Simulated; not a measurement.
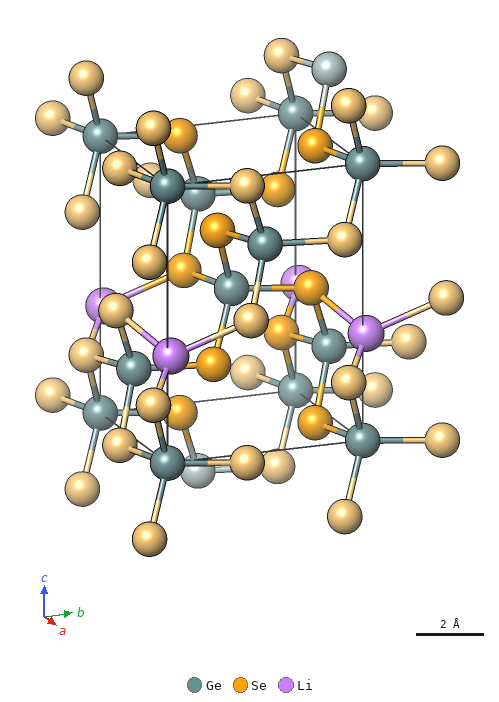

Figure 1. The starting structure (ball-and-stick view of the cell of the calculation, seen slightly off an axis; neighbours outside the cell are drawn fainter). An atom can appear more than once, as a periodic image. Near neighbours in the periodic cell (some may lie outside the picture): Ge has 4 Se at 2.40 Å; Se has 2 Ge at 2.40 Å and 1 Li at 1.98 to 2.66 Å; Se has 2 Ge at 2.40 Å; Li has 3 Se at 1.98 to 2.66 Å.

**Geometry relaxation, with input and output: LiGe4Se8 (charge +1) (part 1 of 3)**

LiGe4Se8 (defect cell, 13 atoms in the cell, total charge +1), computed with DFT PBE, scalar-relativistic, plane waves, PAW, PAW set soft_1, no spin polarisation.

The structure derives from a Materials Project entry.

### Output
```
Warning: output.stress: scf.convergence.dr2_threshold = 1e-7 eV (the SCF's general default) is looser than the 1.3e-9 eV advised for a printed stress (1e-10 eV for each atom of the cell: 13). What an SCF threshold leaves in a stress goes as its square root, and in the free energy as the threshold itself, and one threshold admits the most on a small cell: of the crystals measured, under no hybrid functional and no lock of the moments, on runs that ended without the residual-converged pass, on stresses that held no estimate of that error, the worst erred by over 100 MPa in a component at 1e-7 eV an atom and by under 5 at 1e-10. Every solve of this run answers to scf.convergence.dr2_threshold, and the tensor of one is reported: a single SCF on the reported geometry and on this run's grids (its basis.xc_grid and basis.ecutrho_ratio typed), with scf.convergence.dr2_threshold at 1.3e-9 eV or tighter, prints it and tightens no other solve. Else set scf.convergence.dr2_threshold to 1.3e-9 eV or tighter. The threshold is an SCF's pass mark: one that does not reach it within its budget of iterations ends unconverged, or closes short of it on a stop that the run arms, and scf.convergence.dr2_threshold's page says what that costs each kind of run
Engine: dft, x86_64-unknown-linux-gnu
Pseudopotentials: kind: paw
Pseudopotential: Ge, paw, valence charge 14, recommended cutoff 420 eV (normal), [file]
Pseudopotential: Se, paw, valence charge 16, recommended cutoff 420 eV (normal), [file]
Pseudopotential: Li, paw, valence charge 3, recommended cutoff 420 eV (normal), [file]
Functional definition: PBE
  parameter kappa = 0.804
  parameter beta = 0.06672455060314922
  exchange = pbe_x(kappa = kappa, mu = beta*pi^2/3)
  correlation = pbe_c(beta = beta)
Crystal: 13 atoms, lattice volume = 354.222 Å³
Basis set: ecut = 420 eV, 6903 PW (Γ), exchange–correlation on 90×90×120 points (8 copies of the dense FFT grid, shifted against one another)
Bands: 112, of which v1, the nominal top of the filled ones, is band 93 counted from 1 (92 counted from 0)
Symmetry: 1 space group operations
Space group: P1 (ITA 1), of the structure as read, at distance tolerance 7.1e-5 Å
k-points: 36 of 64 (time reversal used)
Non-local potential: Ge, projectors of the file, l = 0: 2, l = 1: 2, l = 2: 3, l = 3: 1
Non-local potential: Se, projectors of the file, l = 0: 2, l = 1: 2, l = 2: 3, l = 3: 1
Non-local potential: Li, projectors of the file, l = 0: 3, l = 1: 2, l = 2: 1
PAW form: soft (Blöchl's): semilocal exchange-correlation on the pseudo side does not see the compensation charge
PAW one-centre angular grid: Ge, 590 points (default); XC on 64 Gauss nodes
PAW one-centre angular grid: Se, 590 points (default); XC on 64 Gauss nodes
PAW one-centre angular grid: Li, 110 points (default); XC on 96 Gauss nodes
Initial density: superposition of atomic densities (chi_scale 0.1, normalization cell, long waves kept (reshape's long-wave potential 0.11 eV rms))
Initial wavefunctions: pseudopotential atomic-orbital guess
Functional: x = pbe(κ = 0.804, μ = 0.2195149727645171), c = pbe(β = 0.06672455060314922)
SCF iter   1: F=—  HF=-61149.693639 eV  |F-HF|=—  |Δ(HF+E_count)|=         —  Δρ=4.69e-2  dr2=7.75e0  ethr=3.10e-3  ⟨swp⟩=6.0  Hψ=14617  notcnv=0  defer=8
preconditioner: auto → Resta (q_TF=auto, 2.451 Å⁻¹)  ε∞=3.6  [insulator: Δε(μ)=1.239 eV  Ē_g=9.803 eV  σ=0.050 eV  W_gap=1.00  n_scr=98 (ndim 8)  ℏωp=15.8 eV  f_vac=0.095  D(μ)=0.00/eV (n_scr^D=0)  ε∞_Penn≈3.6]
SCF iter   2: F=—  HF=-61147.528980 eV  |F-HF|=—  |Δ(HF+E_count)|=    2.16e0  Δρ=2.29e-2  dr2=1.63e0  ethr=3.10e-3  ⟨swp⟩=2.1  Hψ=6670  notcnv=0  defer=536
SCF iter   3: F=—  HF=-61146.965259 eV  |F-HF|=—  |Δ(HF+E_count)|=   5.64e-1  Δρ=6.24e-3  dr2=1.88e-1  ethr=8.75e-4  ⟨swp⟩=2.2  Hψ=5525  notcnv=0  defer=536
SCF iter   4: F=—  HF=-61146.906057 eV  |F-HF|=—  |Δ(HF+E_count)|=   5.92e-2  Δρ=2.03e-3  dr2=1.77e-2  ethr=1.01e-4  ⟨swp⟩=2.3  Hψ=5527  notcnv=0  defer=536
SCF iter   5: F=—  HF=-61146.918623 eV  |F-HF|=—  |Δ(HF+E_count)|=   1.26e-2  Δρ=6.27e-4  dr2=1.68e-3  ethr=9.53e-6  ⟨swp⟩=2.0  Hψ=6087  notcnv=0  defer=536
SCF iter   6: F=—  HF=-61146.920706 eV  |F-HF|=—  |Δ(HF+E_count)|=   2.08e-3  Δρ=1.87e-4  dr2=1.78e-4  ethr=9.01e-7  ⟨swp⟩=2.0  Hψ=6844  notcnv=0  defer=536
SCF iter   7: F=—  HF=-61146.920919 eV  |F-HF|=—  |Δ(HF+E_count)|=   2.13e-4  Δρ=7.89e-5  dr2=2.45e-5  ethr=9.56e-8  ⟨swp⟩=2.0  Hψ=6844  notcnv=0  defer=536
SCF iter   8: F=-61146.920982 eV  HF=-61146.920978 eV  |F-HF|=3.81e-6  |Δ(HF+E_count)|=   5.95e-5  Δρ=2.48e-5  dr2=3.05e-6  ethr=1.21e-8  ⟨swp⟩=17.2  Hψ=42523  notcnv=0
SCF 1 converged in 8 iterations: F = -61146.920982 eV  dr2 = 3.05e-6
  greatest PAW one-centre occupation: 1.000 electrons in one spin orbital (limit 2), on the Li atom at site 12 (counted from 0), in its partial waves of l = 0
relax step   1: F+E_penalty+E_count = -61146.92098189 eV  Δ(F+E_penalty+E_count) = +0.000e0 eV  max|allowed force component| = 3.283e0 eV/Å  Δτ_max = 0.0000 Å  (8 SCF iters, dr2 threshold 2.25e-5 eV, accepted)
Initial density: handed on by an earlier stage of this run
Initial wavefunctions: those handed on with the density
iter 1 solved again at ethr=1.87e-4 eV; its pass at ethr=3.10e-3 eV (dr2=3.48e-1 eV) is discarded
SCF iter   1: F=—  HF=-61147.677816 eV  |F-HF|=—  |Δ(HF+E_count)|=         —  Δρ=1.52e-2  dr2=3.50e-1  ethr=1.87e-4  ⟨swp⟩=1.1  Hψ=13337  notcnv=0  defer=536
preconditioner: auto → Resta (q_TF=auto, 2.451 Å⁻¹)  ε∞=3.6  [insulator: Δε(μ)=1.437 eV  Ē_g=9.815 eV  σ=0.050 eV  W_gap=1.00  n_scr=98 (ndim 8)  ℏωp=15.8 eV  f_vac=0.155  D(μ)=0.00/eV (n_scr^D=0)  ε∞_Penn≈3.6]
SCF iter   2: F=—  HF=-61147.614549 eV  |F-HF|=—  |Δ(HF+E_count)|=   6.33e-2  Δρ=7.11e-3  dr2=7.16e-2  ethr=1.87e-4  ⟨swp⟩=2.0  Hψ=5516  notcnv=0  defer=536
SCF iter   3: F=—  HF=-61147.614404 eV  |F-HF|=—  |Δ(HF+E_count)|=   1.45e-4  Δρ=1.02e-3  dr2=4.84e-3  ethr=3.85e-5  ⟨swp⟩=2.0  Hψ=5552  notcnv=0  defer=536
SCF iter   4: F=—  HF=-61147.615578 eV  |F-HF|=—  |Δ(HF+E_count)|=   1.17e-3  Δρ=4.71e-4  dr2=1.08e-3  ethr=2.60e-6  ⟨swp⟩=2.0  Hψ=6885  notcnv=0  defer=536
SCF iter   5: F=-61147.615503 eV  HF=-61147.615495 eV  |F-HF|=7.33e-6  |Δ(HF+E_count)|=   8.24e-5  Δρ=9.82e-5  dr2=6.70e-5  ethr=5.38e-8  ⟨swp⟩=15.0  Hψ=36570  notcnv=0
SCF 2 converged in 5 iterations: F = -61147.615503 eV  dr2 = 6.70e-5
  Residual-converged pass: ⟨swp⟩=1.0  Hψ=4176  notcnv=0  max |occ|·‖R‖ = 7.0e-9 eV (tolerance 1.0e-8 eV)  dr2=6.70e-5  dr2_onsite=2.65e-5  max |Δocc| = 2.0e-97
  greatest PAW one-centre occupation: 1.000 electrons in one spin orbital (limit 2), on the Se atom at site 9 (counted from 0), in its partial waves of l = 2
relax step   2: F+E_penalty+E_count = -61147.61550277 eV  Δ(F+E_penalty+E_count) = -6.945e-1 eV  max|allowed force component| = 1.287e0 eV/Å  Δτ_max = 0.1945 Å  (5 SCF iters, dr2 threshold 1.00e-4 eV, accepted)
SCF iter   1: F=—  HF=-61147.904378 eV  |F-HF|=—  |Δ(HF+E_count)|=         —  Δρ=5.52e-3  dr2=9.23e-2  ethr=5.87e-4  ⟨swp⟩=4.0  Hψ=8113  notcnv=0  defer=536
preconditioner: auto → Resta (q_TF=auto, 2.451 Å⁻¹)  ε∞=3.6  [insulator: Δε(μ)=1.493 eV  Ē_g=9.827 eV  σ=0.050 eV  W_gap=1.00  n_scr=98 (ndim 8)  ℏωp=15.8 eV  f_vac=0.154  D(μ)=0.00/eV (n_scr^D=0)  ε∞_Penn≈3.6]
SCF iter   2: F=—  HF=-61147.897650 eV  |F-HF|=—  |Δ(HF+E_count)|=   6.73e-3  Δρ=2.69e-3  dr2=1.77e-2  ethr=4.96e-5  ⟨swp⟩=2.0  Hψ=4918  notcnv=0  defer=536
SCF iter   3: F=—  HF=-61147.899506 eV  |F-HF|=—  |Δ(HF+E_count)|=   1.86e-3  Δρ=5.76e-4  dr2=1.57e-3  ethr=9.53e-6  ⟨swp⟩=2.0  Hψ=6636  notcnv=0  defer=536
SCF iter   4: F=—  HF=-61147.899570 eV  |F-HF|=—  |Δ(HF+E_count)|=   6.41e-5  Δρ=2.09e-4  dr2=1.96e-4  ethr=8.44e-7  ⟨swp⟩=2.0  Hψ=6772  notcnv=0  defer=536
SCF iter   5: F=-61147.899577 eV  HF=-61147.899571 eV  |F-HF|=6.42e-6  |Δ(HF+E_count)|=   1.17e-6  Δρ=5.38e-5  dr2=1.37e-5  ethr=5.38e-8  ⟨swp⟩=16.9  Hψ=40100  notcnv=0
SCF 3 converged in 5 iterations: F = -61147.899577 eV  dr2 = 1.37e-5
relax step   3: F+E_penalty+E_count = -61147.89957749 eV  Δ(F+E_penalty+E_count) = -2.841e-1 eV  max|allowed force component| = 4.389e-1 eV/Å  Δτ_max = 0.1939 Å  (5 SCF iters, dr2 threshold 1.00e-4 eV, accepted)
SCF iter   1: F=—  HF=-61147.999598 eV  |F-HF|=—  |Δ(HF+E_count)|=         —  Δρ=4.85e-3  dr2=6.75e-2  ethr=4.50e-4  ⟨swp⟩=4.0  Hψ=7949  notcnv=0  defer=536
preconditioner: auto → Resta (q_TF=auto, 2.451 Å⁻¹)  ε∞=3.6  [insulator: Δε(μ)=1.538 eV  Ē_g=9.841 eV  σ=0.050 eV  W_gap=1.00  n_scr=98 (ndim 8)  ℏωp=15.8 eV  f_vac=0.153  D(μ)=0.00/eV (n_scr^D=0)  ε∞_Penn≈3.6]
SCF iter   2: F=—  HF=-61147.999509 eV  |F-HF|=—  |Δ(HF+E_count)|=   8.90e-5  Δρ=2.43e-3  dr2=1.41e-2  ethr=3.63e-5  ⟨swp⟩=2.0  Hψ=4751  notcnv=0  defer=536
SCF iter   3: F=—  HF=-61148.002644 eV  |F-HF|=—  |Δ(HF+E_count)|=   3.14e-3  Δρ=5.12e-4  dr2=1.32e-3  ethr=7.58e-6  ⟨swp⟩=2.0  Hψ=6185  notcnv=0  defer=536
SCF iter   4: F=—  HF=-61148.002725 eV  |F-HF|=—  |Δ(HF+E_count)|=   8.14e-5  Δρ=1.76e-4  dr2=1.49e-4  ethr=7.09e-7  ⟨swp⟩=2.0  Hψ=6844  notcnv=0  defer=536
SCF iter   5: F=-61148.002736 eV  HF=-61148.002727 eV  |F-HF|=8.52e-6  |Δ(HF+E_count)|=   1.77e-6  Δρ=5.43e-5  dr2=1.19e-5  ethr=1.20e-8  ⟨swp⟩=14.1  Hψ=34038  notcnv=0
SCF 4 converged in 5 iterations: F = -61148.002736 eV  dr2 = 1.19e-5
relax step   4: F+E_penalty+E_count = -61148.00273573 eV  Δ(F+E_penalty+E_count) = -1.032e-1 eV  max|allowed force component| = 2.420e-1 eV/Å  Δτ_max = 0.1947 Å  (5 SCF iters, dr2 threshold 2.24e-5 eV, accepted)
SCF iter   1: F=—  HF=-61148.059175 eV  |F-HF|=—  |Δ(HF+E_count)|=         —  Δρ=4.78e-3  dr2=5.85e-2  ethr=3.47e-4  ⟨swp⟩=4.0  Hψ=7911  notcnv=0  defer=536
preconditioner: auto → Resta (q_TF=auto, 2.451 Å⁻¹)  ε∞=3.6  [insulator: Δε(μ)=1.565 eV  Ē_g=9.845 eV  σ=0.050 eV  W_gap=1.00  n_scr=98 (ndim 8)  ℏωp=15.8 eV  f_vac=0.153  D(μ)=0.00/eV (n_scr^D=0)  ε∞_Penn≈3.6]
SCF iter   2: F=—  HF=-61148.059976 eV  |F-HF|=—  |Δ(HF+E_count)|=   8.01e-4  Δρ=2.39e-3  dr2=1.34e-2  ethr=3.14e-5  ⟨swp⟩=1.7  Hψ=4686  notcnv=0  defer=536
SCF iter   3: F=—  HF=-61148.063271 eV  |F-HF|=—  |Δ(HF+E_count)|=   3.29e-3  Δρ=4.51e-4  dr2=1.15e-3  ethr=7.20e-6  ⟨swp⟩=2.0  Hψ=5405  notcnv=0  defer=536
SCF iter   4: F=—  HF=-61148.063293 eV  |F-HF|=—  |Δ(HF+E_count)|=   2.24e-5  Δρ=1.72e-4  dr2=1.49e-4  ethr=6.17e-7  ⟨swp⟩=2.0  Hψ=6844  notcnv=0  defer=536
SCF iter   5: F=—  HF=-61148.063287 eV  |F-HF|=—  |Δ(HF+E_count)|=   6.21e-6  Δρ=5.11e-5  dr2=1.14e-5  ethr=8.03e-8  ⟨swp⟩=2.0  Hψ=6844  notcnv=0  defer=536
SCF iter   6: F=-61148.063299 eV  HF=-61148.063297 eV  |F-HF|=2.16e-6  |Δ(HF+E_count)|=   9.35e-6  Δρ=2.43e-5  dr2=2.32e-6  ethr=3.66e-9  ⟨swp⟩=15.9  Hψ=36891  notcnv=0
SCF 5 converged in 6 iterations: F = -61148.063299 eV  dr2 = 2.32e-6
relax step   5: F+E_penalty+E_count = -61148.06329874 eV  Δ(F+E_penalty+E_count) = -6.056e-2 eV  max|allowed force component| = 1.562e-1 eV/Å  Δτ_max = 0.1952 Å  (6 SCF iters, dr2 threshold 6.81e-6 eV, accepted)
SCF iter   1: F=—  HF=-61148.110893 eV  |F-HF|=—  |Δ(HF+E_count)|=         —  Δρ=6.14e-3  dr2=7.10e-2  ethr=3.89e-4  ⟨swp⟩=4.1  Hψ=8071  notcnv=0  defer=536
preconditioner: auto → Resta (q_TF=auto, 2.451 Å⁻¹)  ε∞=3.6  [insulator: Δε(μ)=1.557 eV  Ē_g=9.842 eV  σ=0.050 eV  W_gap=1.00  n_scr=98 (ndim 8)  ℏωp=15.8 eV  f_vac=0.153  D(μ)=0.00/eV (n_scr^D=0)  ε∞_Penn≈3.6]
SCF iter   2: F=—  HF=-61148.108602 eV  |F-HF|=—  |Δ(HF+E_count)|=   2.29e-3  Δρ=2.98e-3  dr2=1.69e-2  ethr=3.82e-5  ⟨swp⟩=2.0  Hψ=5239  notcnv=0  defer=536
SCF iter   3: F=—  HF=-61148.111989 eV  |F-HF|=—  |Δ(HF+E_count)|=   3.39e-3  Δρ=4.58e-4  dr2=9.89e-4  ethr=9.10e-6  ⟨swp⟩=2.0  Hψ=5486  notcnv=0  defer=536
SCF iter   4: F=—  HF=-61148.112090 eV  |F-HF|=—  |Δ(HF+E_count)|=   1.01e-4  Δρ=1.82e-4  dr2=2.02e-4  ethr=5.32e-7  ⟨swp⟩=2.0  Hψ=6844  notcnv=0  defer=536
SCF iter   5: F=—  HF=-61148.112035 eV  |F-HF|=—  |Δ(HF+E_count)|=   5.53e-5  Δρ=4.97e-5  dr2=1.21e-5  ethr=1.09e-7  ⟨swp⟩=2.0  Hψ=6772  notcnv=0  defer=536
SCF iter   6: F=-61148.112047 eV  HF=-61148.112045 eV  |F-HF|=1.67e-6  |Δ(HF+E_count)|=   9.83e-6  Δρ=2.47e-5  dr2=2.68e-6  ethr=3.99e-9  ⟨swp⟩=15.9  Hψ=38200  notcnv=0
SCF 6 converged in 6 iterations: F = -61148.112047 eV  dr2 = 2.68e-6
  greatest PAW one-centre occupation: 1.000 electrons in one spin orbital (limit 2), on the Se atom at site 11 (counted from 0), in its partial waves of l = 2
relax step   6: F+E_penalty+E_count = -61148.11204652 eV  Δ(F+E_penalty+E_count) = -4.875e-2 eV  max|allowed force component| = 8.749e-2 eV/Å  Δτ_max = 0.2000 Å  (6 SCF iters, dr2 threshold 7.42e-6 eV, accepted)
SCF iter   1: F=—  HF=-61148.132226 eV  |F-HF|=—  |Δ(HF+E_count)|=         —  Δρ=6.11e-3  dr2=5.93e-2  ethr=3.18e-4  ⟨swp⟩=4.0  Hψ=7509  notcnv=0  defer=536
preconditioner: auto → Resta (q_TF=auto, 2.451 Å⁻¹)  ε∞=3.6  [insulator: Δε(μ)=1.545 eV  Ē_g=9.837 eV  σ=0.050 eV  W_gap=1.00  n_scr=98 (ndim 8)  ℏωp=15.8 eV  f_vac=0.152  D(μ)=0.00/eV (n_scr^D=0)  ε∞_Penn≈3.6]
SCF iter   2: F=—  HF=-61148.128832 eV  |F-HF|=—  |Δ(HF+E_count)|=   3.39e-3  Δρ=2.96e-3  dr2=1.43e-2  ethr=3.19e-5  ⟨swp⟩=2.0  Hψ=6660  notcnv=0  defer=536
SCF iter   3: F=—  HF=-61148.131095 eV  |F-HF|=—  |Δ(HF+E_count)|=   2.26e-3  Δρ=4.27e-4  dr2=7.50e-4  ethr=7.66e-6  ⟨swp⟩=2.0  Hψ=5459  notcnv=0  defer=536
SCF iter   4: F=—  HF=-61148.131154 eV  |F-HF|=—  |Δ(HF+E_count)|=   5.92e-5  Δρ=1.65e-4  dr2=1.61e-4  ethr=4.03e-7  ⟨swp⟩=2.0  Hψ=6844  notcnv=0  defer=536
SCF iter   5: F=—  HF=-61148.131105 eV  |F-HF|=—  |Δ(HF+E_count)|=   4.88e-5  Δρ=4.40e-5  dr2=1.02e-5  ethr=8.67e-8  ⟨swp⟩=2.0  Hψ=6844  notcnv=0  defer=536
SCF iter   6: F=-61148.131114 eV  HF=-61148.131113 eV  |F-HF|=8.24e-7  |Δ(HF+E_count)|=   7.33e-6  Δρ=2.18e-5  dr2=2.37e-6  ethr=1.29e-9  ⟨swp⟩=15.9  Hψ=36602  notcnv=0
SCF 7 converged in 6 iterations: F = -61148.131114 eV  dr2 = 2.37e-6
relax step   7: F+E_penalty+E_count = -61148.13111363 eV  Δ(F+E_penalty+E_count) = -1.907e-2 eV  max|allowed force component| = 2.805e-2 eV/Å  Δτ_max = 0.1558 Å  (6 SCF iters, dr2 threshold 2.40e-6 eV, accepted)
iter 1 solved again at ethr=1.29e-9 eV; its pass at ethr=3.10e-3 eV (dr2=2.39e-6 eV) is discarded
SCF iter   1: F=—  HF=-61148.131180 eV  |F-HF|=—  |Δ(HF+E_count)|=         —  Δρ=2.19e-5  dr2=2.39e-6  ethr=1.29e-9  ⟨swp⟩=1.0  Hψ=9576  notcnv=0
preconditioner: auto → Resta (q_TF=auto, 2.451 Å⁻¹)  ε∞=3.6  [insulator: Δε(μ)=1.542 eV  Ē_g=9.836 eV  σ=0.050 eV  W_gap=1.00  n_scr=98 (ndim 8)  ℏωp=15.8 eV  f_vac=0.152  D(μ)=0.00/eV (n_scr^D=0)  ε∞_Penn≈3.6]
SCF iter   2: F=—  HF=-61148.131113 eV  |F-HF|=—  |Δ(HF+E_count)|=   6.67e-5  Δρ=1.35e-5  dr2=1.11e-6  ethr=1.29e-9  ⟨swp⟩=2.0  Hψ=5404  notcnv=0
SCF iter   3: F=—  HF=-61148.131114 eV  |F-HF|=—  |Δ(HF+E_count)|=   8.36e-7  Δρ=7.29e-6  dr2=3.83e-7  ethr=5.98e-10  ⟨swp⟩=2.0  Hψ=5392  notcnv=0
SCF iter   4: F=-61148.131115 eV  HF=-61148.131115 eV  |F-HF|=9.95e-9  |Δ(HF+E_count)|=   4.07e-7  Δρ=1.76e-6  dr2=1.96e-8  ethr=5.38e-11  ⟨swp⟩=7.9  Hψ=24991  notcnv=0
SCF 8 converged in 4 iterations: F = -61148.131115 eV  dr2 = 1.96e-8
relax step   8: F+E_penalty+E_count = -61148.13111475 eV  Δ(F+E_penalty+E_count) = -1.119e-6 eV  max|allowed force component| = 2.795e-2 eV/Å  Δτ_max = 0.0000 Å  (4 SCF iters, accepted)
```

Run time: the PBE relaxation behind this (13 atoms in its input) took 4.1 min of wall time on 4 threads of Intel Xeon Platinum 8488C (Sapphire Rapids), with a peak memory of 1.7 GiB. Launch command: `dft run input.yaml --threads 4 --pin off --max-ram 8192MiB --backend cpu --events-out ev --progress --plain --runs-dir out`. The host was shared with other jobs. The program was a development build.
